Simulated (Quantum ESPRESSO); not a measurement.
# Run report: AlIr, band-structure run (part 2 of 2)

The same run, continued: AlIr (Pm-3m, 2 atoms in the cell); Kohn-Sham DFT of a periodic cell, PBEsol, GBRV 1.5 PBEsol, no spin polarisation (Quantum ESPRESSO 7.5); cutoff 612.26 eV, 9×9×9 k-mesh, fermi-dirac of 0.05 eV. The structure derives from a Materials Project entry.

Geometry of the input (Å; fractional positions):
```
2.9946  0.0000  0.0000
0.0000  2.9946  0.0000
0.0000  0.0000  2.9946
Ir 0.5000  0.5000  0.5000
Al 0.0000  0.0000  0.0000
```

## Log, continued
```
     negative rho (up, down):  3.142E-01 0.000E+00

     total energy              =    -188.46206777 Ry
     estimated scf accuracy    <       0.00188064 Ry

     iteration #  5     ecut=    45.00 Ry     beta= 0.50
     Davidson diagonalization with overlap
     ethr =  1.04E-05,  avg # of iterations =  3.4

     negative rho (up, down):  3.147E-01 0.000E+00

     total energy              =    -188.46221673 Ry
     estimated scf accuracy    <       0.00001466 Ry

     iteration #  6     ecut=    45.00 Ry     beta= 0.50
     Davidson diagonalization with overlap
     ethr =  8.15E-08,  avg # of iterations =  6.5

     negative rho (up, down):  3.148E-01 0.000E+00

     total energy              =    -188.46222334 Ry
     estimated scf accuracy    <       0.00000397 Ry

     iteration #  7     ecut=    45.00 Ry     beta= 0.50
     Davidson diagonalization with overlap
     ethr =  2.21E-08,  avg # of iterations =  1.7

     negative rho (up, down):  3.149E-01 0.000E+00

     total energy              =    -188.46222390 Ry
     estimated scf accuracy    <       0.00000009 Ry

     iteration #  8     ecut=    45.00 Ry     beta= 0.50
     Davidson diagonalization with overlap
     ethr =  5.13E-10,  avg # of iterations =  2.1

     negative rho (up, down):  3.149E-01 0.000E+00

     total energy              =    -188.46222392 Ry
     estimated scf accuracy    <          1.7E-09 Ry

     iteration #  9     ecut=    45.00 Ry     beta= 0.50
     Davidson diagonalization with overlap
     ethr =  9.40E-12,  avg # of iterations =  2.3

     negative rho (up, down):  3.149E-01 0.000E+00

     End of self-consistent calculation

          k = 0.0000 0.0000 0.0000 (   925 PWs)   bands (ev):

   -31.1930 -31.1930 -31.1930   6.0560  12.4951  12.4951  16.5478  16.5478
    16.5478  22.5575  22.5575  22.5575  28.2432  28.2432  29.1248

          k = 0.0000 0.0000 0.1111 (   920 PWs)   bands (ev):

   -31.2117 -31.1914 -31.1914   6.3052  12.5748  12.5886  16.2364  16.2364
    16.5788  21.4681  23.0520  23.0520  27.6075  28.7428  29.1478

          k = 0.0000 0.0000 0.2222 (   920 PWs)   bands (ev):

   -31.2589 -31.1874 -31.1874   7.0223  12.6990  12.7874  15.5856  15.5856
    16.6587  19.7413  24.2475  24.2475  26.2875  29.0686  29.2048

          k = 0.0000 0.0000 0.3333 (   920 PWs)   bands (ev):

   -31.3122 -31.1829 -31.1829   8.1154  12.3400  13.0511  14.9895  14.9895
    16.7519  18.7286  25.0513  25.7316  25.7316  29.1334  29.4323

          k = 0.0000 0.0000 0.4444 (   912 PWs)   bands (ev):

   -31.3467 -31.1800 -31.1800   9.3607  11.3583  13.2385  14.6526  14.6526
    16.8142  18.5678  24.3270  27.1386  27.1386  29.1431  29.6185

          k = 0.0000 0.1111 0.1111 (   933 PWs)   bands (ev):

   -31.2106 -31.2096 -31.1899   6.5517  12.6518  12.6946  15.8879  16.1945
    16.3563  21.8672  21.9760  23.5362  27.6142  29.1442  29.2300

          k = 0.0000 0.1111 0.2222 (   921 PWs)   bands (ev):

   -31.2571 -31.2059 -31.1859   7.2598  12.7677  12.9138  15.2228  15.6185
    16.3875  20.1277  22.9626  24.7170  26.6606  29.1447  30.0297

          k = 0.0000 0.1111 0.3333 (   915 PWs)   bands (ev):

   -31.3102 -31.2012 -31.1814   8.3381  12.3631  13.1715  14.8090  15.0355
    16.4876  18.9408  24.0811  25.6870  26.1951  29.1460  30.5181

          k = 0.0000 0.1111 0.4444 (   911 PWs)   bands (ev):

   -31.3446 -31.1982 -31.1784   9.5949  11.3177  13.3768  14.6449  14.7029
    16.5564  18.5958  24.4601  25.8006  27.6845  28.7597  29.1477

          k = 0.0000 0.2222 0.2222 (   915 PWs)   bands (ev):

   -31.2538 -31.2514 -31.1820   7.9344  12.7686  13.2719  14.6216  15.6100
    15.8969  20.5151  21.5502  25.8529  26.4737  29.1476  31.4140

          k = 0.0000 0.2222 0.3333 (   916 PWs)   bands (ev):

   -31.3053 -31.2474 -31.1775   8.9410  12.2898  13.5775  14.5453  15.1527
    15.9076  19.3219  22.3204  25.7147  27.1925  29.1473  29.6010

          k = 0.0000 0.2222 0.4444 (   926 PWs)   bands (ev):

   -31.3394 -31.2441 -31.1746  10.1264  11.3086  13.7823  14.6902  14.8343
    15.9829  18.6346  23.4067  24.8148  28.1498  28.3702  29.1486

          k = 0.0000 0.3333 0.3333 (   916 PWs)   bands (ev):

   -31.3006 -31.2987 -31.1731   9.7259  12.0372  14.1270  14.5475  15.2322
    15.4128  19.1900  21.4299  25.0564  27.8041  29.1477  29.2690

          k = 0.0000 0.3333 0.4444 (   926 PWs)   bands (ev):

   -31.3335 -31.2960 -31.1702  10.3472  11.7855  14.3857  14.8315  14.9917
    15.4283  18.5472  21.7056  24.1725  27.8095  28.8893  29.1489

          k = 0.0000 0.4444 0.4444 (   918 PWs)   bands (ev):

   -31.3297 -31.3295 -31.1673  10.2793  12.4105  14.9359  14.9793  15.0901
    15.1157  18.2253  20.8336  23.5774  27.3469  29.1489  30.1194

          k = 0.1111 0.1111 0.1111 (   925 PWs)   bands (ev):

   -31.2095 -31.2079 -31.2079   6.7953  12.7700  12.7700  15.7793  16.0137
    16.0137  22.3500  22.3500  22.3851  28.6981  28.6981  29.1451

          k = 0.1111 0.1111 0.2222 (   921 PWs)   bands (ev):

   -31.2554 -31.2048 -31.2039   7.4934  12.9125  12.9756  15.2270  15.3023
    16.0759  20.5325  23.3009  23.4264  27.6112  29.1457  30.1267

          k = 0.1111 0.1111 0.3333 (   922 PWs)   bands (ev):

   -31.3083 -31.2001 -31.1992   8.5545  12.4405  13.2521  14.6284  15.0795
    16.1926  19.1966  24.4091  24.4315  26.8636  29.1432  29.5751

          k = 0.1111 0.1111 0.4444 (   914 PWs)   bands (ev):

   -31.3426 -31.1970 -31.1962   9.8153  11.3378  13.5045  14.1839  15.2040
    16.2717  18.6479  24.6448  25.6913  27.0638  27.6764  29.1491

          k = 0.1111 0.2222 0.2222 (   917 PWs)   bands (ev):

   -31.2521 -31.2496 -31.2003   8.1547  12.9623  13.2942  14.6825  15.2683
    15.5574  21.0310  21.8442  24.2709  27.7786  29.1472  30.5785

          k = 0.1111 0.2222 0.3333 (   914 PWs)   bands (ev):

   -31.3034 -31.2457 -31.1956   9.1358  12.4714  13.5262  14.4214  15.1737
    15.6114  19.6857  22.6480  25.1498  26.8067  29.1149  29.1904

          k = 0.1111 0.2222 0.4444 (   921 PWs)   bands (ev):

   -31.3374 -31.2424 -31.1926  10.2837  11.4754  13.7293  14.0517  15.6274
    15.7210  18.7470  23.7842  25.0454  26.2037  28.3081  29.1502

          k = 0.1111 0.3333 0.3333 (   922 PWs)   bands (ev):

   -31.2987 -31.2968 -31.1911   9.8818  12.2564  13.7844  14.4130  15.2705
    15.4907  19.6386  21.6588  25.1859  26.0539  29.1478  30.0108

          k = 0.1111 0.3333 0.4444 (   925 PWs)   bands (ev):

   -31.3315 -31.2941 -31.1881  10.4594  12.0339  13.7612  14.2757  15.4874
    16.0366  18.7431  22.0156  23.9764  26.4104  29.1473  29.7187

          k = 0.1111 0.4444 0.4444 (   925 PWs)   bands (ev):

   -31.3278 -31.3275 -31.1851  10.4001  12.7135  13.8118  13.9728  16.2371
    16.2526  18.3684  20.9486  23.1534  26.6319  29.1483  29.9489

          k = 0.2222 0.2222 0.2222 (   928 PWs)   bands (ev):

   -31.2487 -31.2453 -31.2453   8.7673  13.3164  13.3164  14.6291  14.9415
    14.9415  22.1900  22.1900  22.5868  28.5976  29.1542  29.4616

          k = 0.2222 0.2222 0.3333 (   920 PWs)   bands (ev):

   -31.2986 -31.2424 -31.2403   9.6447  12.8410  13.2355  14.5431  14.8765
    15.4227  20.4432  23.2027  23.5279  26.8941  27.8154  29.1501

          k = 0.2222 0.2222 0.4444 (   927 PWs)   bands (ev):

   -31.3323 -31.2391 -31.2370  10.5873  11.9418  13.1013  14.4318  15.0964
    16.4359  19.0017  23.9041  24.8445  25.5341  26.3492  29.1497

          k = 0.2222 0.3333 0.3333 (   931 PWs)   bands (ev):

   -31.2939 -31.2922 -31.2364  10.2719  12.6355  13.1137  14.4479  15.4196
    15.6290  20.7090  21.9927  23.9260  25.5736  28.1486  29.1505

          k = 0.2222 0.3333 0.4444 (   939 PWs)   bands (ev):

   -31.3266 -31.2895 -31.2332  10.7447  12.3994  12.8282  14.4267  15.6343
    16.9725  19.2447  22.4244  23.3777  25.5848  27.2878  29.1495

          k = 0.2222 0.4444 0.4444 (   936 PWs)   bands (ev):

   -31.3229 -31.3226 -31.2300  10.7309  12.6294  12.7904  14.2182  17.1400
    17.3484  18.9541  21.2267  21.9923  26.0173  28.3105  28.7540

          k = 0.3333 0.3333 0.3333 (   931 PWs)   bands (ev):

   -31.2893 -31.2868 -31.2868  10.7259  12.5207  12.5207  15.4579  15.7598
    15.7598  21.8083  22.0193  22.0193  25.5607  27.5331  27.5331

          k = 0.3333 0.3333 0.4444 (   940 PWs)   bands (ev):

   -31.3209 -31.2849 -31.2833  11.0505  12.1895  12.2778  15.7197  15.8414
    17.5927  19.8758  21.4053  23.2494  25.3117  26.0240  28.0988

          k = 0.3333 0.4444 0.4444 (   925 PWs)   bands (ev):

   -31.3173 -31.3171 -31.2807  11.1625  12.0024  12.0569  15.8933  17.5141
    18.2344  19.9858  20.5152  21.6312  25.7882  26.4978  27.1985

          k = 0.4444 0.4444 0.4444 (   940 PWs)   bands (ev):

   -31.3138 -31.3134 -31.3134  11.4639  11.6747  11.6747  17.6378  17.6378
    19.1239  19.6697  20.8702  20.8702  25.3587  26.0944  26.0944

     the Fermi energy is    18.2906 ev

!    total energy              =    -188.46222392 Ry
     estimated scf accuracy    <          3.1E-10 Ry
     smearing contrib. (-TS)   =      -0.00032820 Ry
     internal energy E=F+TS    =    -188.46189572 Ry

     The total energy is F=E-TS. E is the sum of the following terms:
     one-electron contribution =     -33.81385030 Ry
     hartree contribution      =      30.08269601 Ry
     xc contribution           =     -54.65186757 Ry
     ewald contribution        =    -130.07887386 Ry

     convergence has been achieved in   9 iterations

     negative rho (up, down):  3.149E-01 0.000E+00

     Forces acting on atoms (cartesian axes, Ry/au):

     atom    1 type  1   force =     0.00000000    0.00000000    0.00000000
     atom    2 type  2   force =     0.00000000    0.00000000    0.00000000

     Total force =     0.000000     Total SCF correction =     0.000000

     Computing stress (Cartesian axis) and pressure

     negative rho (up, down):  3.149E-01 0.000E+00
          total   stress  (Ry/bohr**3)                   (kbar)     P=      -13.40
  -0.00009109   0.00000000   0.00000000          -13.40        0.00        0.00
   0.00000000  -0.00009109   0.00000000            0.00      -13.40        0.00
   0.00000000   0.00000000  -0.00009109            0.00        0.00      -13.40

=------------------------------------------------------------------------------=
   JOB DONE.
=------------------------------------------------------------------------------=
```

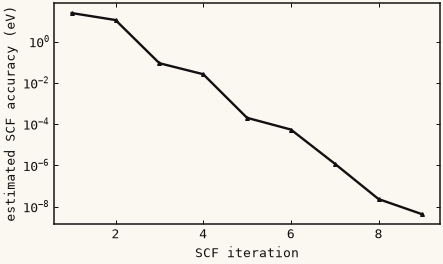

Convergence of the self-consistent field: estimated SCF accuracy against the iteration. The field takes 9 iterations in all.

Time and hardware: the PBEsol band structure behind this (2 atoms in its input) took 13 s on 2 MPI ranks of Intel Xeon Platinum 8375C (Ice Lake). The host was shared with other jobs, which can slow a run.
